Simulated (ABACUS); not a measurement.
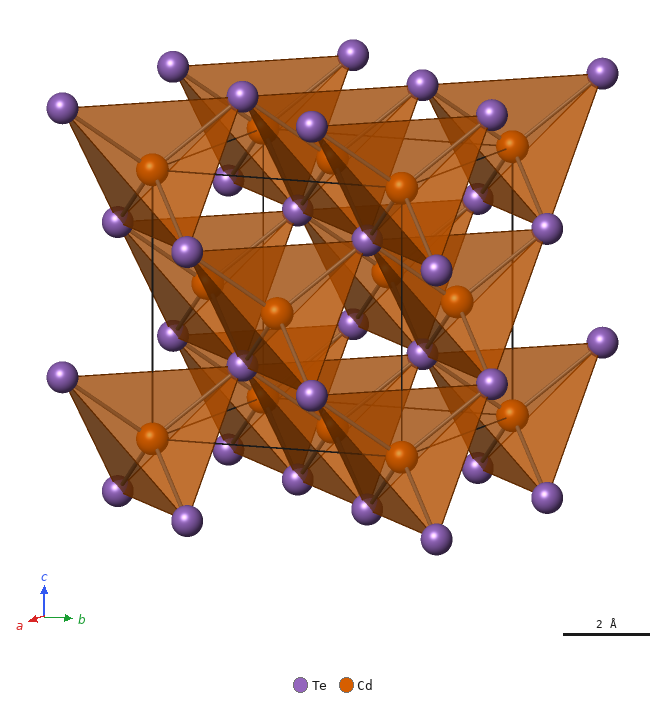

**Figure 1.** The structure as given in the input (polyhedral view of the cell 4 times as large as that of the calculation, set on its symmetry axes, seen slightly off an axis; polyhedra are completed across the faces of the cell).

Electronic-structure run, with input and output: CdTe (part 1 of 2)

CdTe (F-43m, 2 atoms in the cell), computed with Kohn-Sham DFT of a periodic cell, TASK, SG15 ONCV 1.2 PBE, no spin polarisation (ABACUS 3.10.1).

The structure derives from an entry of the Crystallography Open Database. It belongs to a series of runs on one base structure; here: bands on the converged density.

What the program printed:
```
ABACUS v3.10.1

               Atomic-orbital Based Ab-initio Computation at UStc

 ------------------------------------------------------------------------------------

 READING GENERAL INFORMATION
                           global_out_dir = OUT.CdTe/
                           global_in_card = INPUT
                               pseudo_dir = ./
                              orbital_dir =
                                    DSIZE = 4
                                    GSIZE = 1

 READING UNITCELL INFORMATION
                                    ntype = 2
                  lattice constant (Bohr) = 1.88973
              lattice constant (Angstrom) = 1

 READING ATOM TYPE 1
                               atom label = Te
                      L=0, number of zeta = 1
                      L=1, number of zeta = 1
                      L=2, number of zeta = 1
             number of atom for this type = 1

 READING ATOM TYPE 2
                               atom label = Cd
                      L=0, number of zeta = 1
                      L=1, number of zeta = 1
                      L=2, number of zeta = 1
             number of atom for this type = 1

                        TOTAL ATOM NUMBER = 2
DIRECT COORDINATES
    atom                   x                   y                   z     mag                  vx                  vy                  vz
taud_Te1            0.2500000000        0.2500000000        0.2500000000  0.0000        0.0000000000        0.0000000000        0.0000000000
taud_Cd1            0.0000000000        0.0000000000        0.0000000000  0.0000        0.0000000000        0.0000000000        0.0000000000

                          Volume (Bohr^3) = 444.335
                             Volume (A^3) = 65.8436

 Lattice vectors: (Cartesian coordinate: in unit of a_0)
               -3.205                  +0              +3.205
                   +0              +3.205              +3.205
               -3.205              +3.205                  +0
 Reciprocal vectors: (Cartesian coordinate: in unit of 2 pi/a_0)
            -0.156006           -0.156006           +0.156006
            +0.156006           +0.156006           +0.156006
            -0.156006           +0.156006           -0.156006
 The esolver type has been set to : ksdft_pw

                PAO radial cut off (Bohr) = 10

 Read in pseudopotential file is Te_ONCV_PBE-1.2.upf
                     pseudopotential type = NC
          exchange-correlation functional = PBE
                 nonlocal core correction = 0
                        valence electrons = 16
                                     lmax = 2
                           number of zeta = 0
                     number of projectors = 6
                           L of projector = 0
                           L of projector = 0
                           L of projector = 1
                           L of projector = 1
                           L of projector = 2
                           L of projector = 2
 XC functional updated to : MGGA_X_TASK+LDA_C_PW
          exchange-correlation functional = MGGA_X_TASK+LDA_C_PW
                PAO radial cut off (Bohr) = 10

 Read in pseudopotential file is Cd_ONCV_PBE-1.2.upf
                     pseudopotential type = NC
          exchange-correlation functional = PBE
                 nonlocal core correction = 0
                        valence electrons = 20
                                     lmax = 2
                           number of zeta = 0
                     number of projectors = 6
                           L of projector = 0
                           L of projector = 0
                           L of projector = 1
                           L of projector = 1
                           L of projector = 2
                           L of projector = 2
 XC functional updated to : MGGA_X_TASK+LDA_C_PW
          exchange-correlation functional = MGGA_X_TASK+LDA_C_PW
     initial pseudo atomic orbital number = 0

 SETUP THE ELECTRONS NUMBER
            electron number of element Te = 16
      total electron number of element Te = 16
            electron number of element Cd = 20
      total electron number of element Cd = 20
            AUTOSET number of electrons:  = 36
                           occupied bands = 18
                                   NBANDS = 28
                                   NLOCAL = 18

%%%%%%%%%%%%%%%%%%%%%%%%%%%%%%%%%%%%%%%%%%%%%%%%%%%%%%%%%%%%%%%%%%%%%%%%%%%%%%%%%%%%%%%%%%%%%%%%%%%%%%%%%%
 Warning: the number of valence electrons in pseudopotential > 6 for Te: [Kr] 4d10 5s2 5p4
 Warning: the number of valence electrons in pseudopotential > 12 for Cd: [Kr] 4d10 5s2
 Pseudopotentials with additional electrons can yield (more) accurate outcomes, but may be less efficient.
 If you're confident that your chosen pseudopotential is appropriate, you can safely ignore this warning.
%%%%%%%%%%%%%%%%%%%%%%%%%%%%%%%%%%%%%%%%%%%%%%%%%%%%%%%%%%%%%%%%%%%%%%%%%%%%%%%%%%%%%%%%%%%%%%%%%%%%%%%%%%

 SETUP THE PLANE WAVE BASIS
 energy cutoff for charge/potential (unit:Ry) = 476
            fft grid for charge/potential = [ 60, 60, 60 ]
                        fft grid division = [ 1, 1, 1 ]
        big fft grid for charge/potential = [ 60, 60, 60 ]
                                     nbxx = 216000
                                     nrxx = 216000

 SETUP PLANE WAVES FOR CHARGE/POTENTIAL
                    number of plane waves = 78031
                         number of sticks = 2407

 PARALLEL PW FOR CHARGE/POTENTIAL
     PROC   COLUMNS(POT)             PW
        1           2407          78031
 --------------- sum -------------------
        1           2407          78031
                            number of |g| = 593
                                  max |g| = 43.0295
                                  min |g| = 0

----------- Double Check Mixing Parameters Begin ------------
mixing_type: broyden
mixing_beta: 0.7
mixing_gg0: 1
mixing_gg0_min: 0.1
mixing_ndim: 8
----------- Double Check Mixing Parameters End ------------

 SETUP K-POINTS
                                    nspin = 1
                                   nkstot = 102
K-POINTS DIRECT COORDINATES
 KPOINTS    DIRECT_X    DIRECT_Y    DIRECT_Z  WEIGHT
       1  0.00000000  0.00000000  0.00000000  1.0000
       2  0.05000000  0.00000000  0.05000000  1.0000
       3  0.10000000  0.00000000  0.10000000  1.0000
       4  0.15000000  0.00000000  0.15000000  1.0000
       5  0.20000000  0.00000000  0.20000000  1.0000
       6  0.25000000  0.00000000  0.25000000  1.0000
       7  0.30000000  0.00000000  0.30000000  1.0000
       8  0.35000000  0.00000000  0.35000000  1.0000
       9  0.40000000  0.00000000  0.40000000  1.0000
      10  0.45000000  0.00000000  0.45000000  1.0000
      11  0.50000000  0.00000000  0.50000000  1.0000
      12  0.50000000  0.02500000  0.52500000  1.0000
      13  0.50000000  0.05000000  0.55000000  1.0000
      14  0.50000000  0.07500000  0.57500000  1.0000
      15  0.50000000  0.10000000  0.60000000  1.0000
      16  0.50000000  0.12500000  0.62500000  1.0000
      17  0.50000000  0.15000000  0.65000000  1.0000
      18  0.50000000  0.17500000  0.67500000  1.0000
      19  0.50000000  0.20000000  0.70000000  1.0000
      20  0.50000000  0.22500000  0.72500000  1.0000
      21  0.50000000  0.25000000  0.75000000  1.0000
      22  0.48750000  0.26250000  0.75000000  1.0000
      23  0.47500000  0.27500000  0.75000000  1.0000
      24  0.46250000  0.28750000  0.75000000  1.0000
      25  0.45000000  0.30000000  0.75000000  1.0000
      26  0.43750000  0.31250000  0.75000000  1.0000
      27  0.42500000  0.32500000  0.75000000  1.0000
      28  0.41250000  0.33750000  0.75000000  1.0000
      29  0.40000000  0.35000000  0.75000000  1.0000
      30  0.38750000  0.36250000  0.75000000  1.0000
[... 72 further k points ...]

           k-point number in this process = 26
       minimum distributed K point number = 25

[... K-POINTS CARTESIAN COORDINATES: 26 rows ...]

[... K-POINTS DIRECT COORDINATES: 26 rows ...]

 SETUP PLANE WAVES FOR WAVE FUNCTIONS
     energy cutoff for wavefunc (unit:Ry) = 119
              fft grid for wave functions = [ 60, 60, 60 ]
                    number of plane waves = 11311
                         number of sticks = 673

 PARALLEL PW FOR WAVE FUNCTIONS
     PROC   COLUMNS(POT)             PW
        1            673          11311
 --------------- sum -------------------
        1            673          11311

 SETUP NONLOCAL PSEUDOPOTENTIALS IN PLANE WAVE BASIS
 Te non-local projectors:
 projector 1 L=0
 projector 2 L=0
 projector 3 L=1
 projector 4 L=1
 projector 5 L=2
 projector 6 L=2
 Cd non-local projectors:
 projector 1 L=0
 projector 2 L=0
 projector 3 L=1
 projector 4 L=1
 projector 5 L=2
 projector 6 L=2
      TOTAL NUMBER OF NONLOCAL PROJECTORS = 36

 Init Non-Local PseudoPotential table :
 Init Non-Local-Pseudopotential done.

                                     npwx = 9781

 -------------------------------------------
 NONSELF-CONSISTENT
 -------------------------------------------
                                 init_chg = file
 try to read charge from file
 Read in the charge density: OUT.CdTe//CdTe-CHARGE-DENSITY.restart
 try to read kinetic energy density from file
 Read in the kinetic energy density: OUT.CdTe//CdTe-TAU-DENSITY.restart

 PW ALGORITHM --------------- ION=   1  ELEC=   1--------------------------------

 k(1/102) Iter steps (avg)=14 threshold=1e-07

 k(2/102) Iter steps (avg)=14 threshold=1e-07
 k(3/102) Iter steps (avg)=15 threshold=1e-07
 k(4/102) Iter steps (avg)=15 threshold=1e-07
 k(5/102) Iter steps (avg)=14 threshold=1e-07

 k(6/102) Iter steps (avg)=15 threshold=1e-07
 k(7/102) Iter steps (avg)=17 threshold=1e-07
 k(8/102) Iter steps (avg)=26 threshold=1e-07
 k(9/102) Iter steps (avg)=28 threshold=1e-07
 k(10/102) Iter steps (avg)=44 threshold=1e-07
 k(11/102) Iter steps (avg)=28 threshold=1e-07
 k(12/102) Iter steps (avg)=31 threshold=1e-07
 k(13/102) Iter steps (avg)=64 threshold=1e-07
 k(14/102) Iter steps (avg)=26 threshold=1e-07
 k(15/102) Iter steps (avg)=24 threshold=1e-07
 k(16/102) Iter steps (avg)=24 threshold=1e-07
 k(17/102) Iter steps (avg)=29 threshold=1e-07
 k(18/102) Iter steps (avg)=49 threshold=1e-07
 k(19/102) Iter steps (avg)=44 threshold=1e-07
 k(20/102) Iter steps (avg)=33 threshold=1e-07
 k(21/102) Iter steps (avg)=28 threshold=1e-07
 k(22/102) Iter steps (avg)=31 threshold=1e-07
 k(23/102) Iter steps (avg)=29 threshold=1e-07
 k(24/102) Iter steps (avg)=24 threshold=1e-07
 k(25/102) Iter steps (avg)=23 threshold=1e-07
 k(26/102) Iter steps (avg)=23 threshold=1e-07
[... levels at 26 k points of this process ...]

 Density error is 0.00000000000
                          Error Threshold = 1.00000000000e-07
----------------------------------------------------------
     Energy           Rydberg                 eV
```

The ABACUS run behind this: 2 atoms in its input, one SCF iteration. Launch command: `OMP_NUM_THREADS=1 mpirun -np 4 abacus > log`.
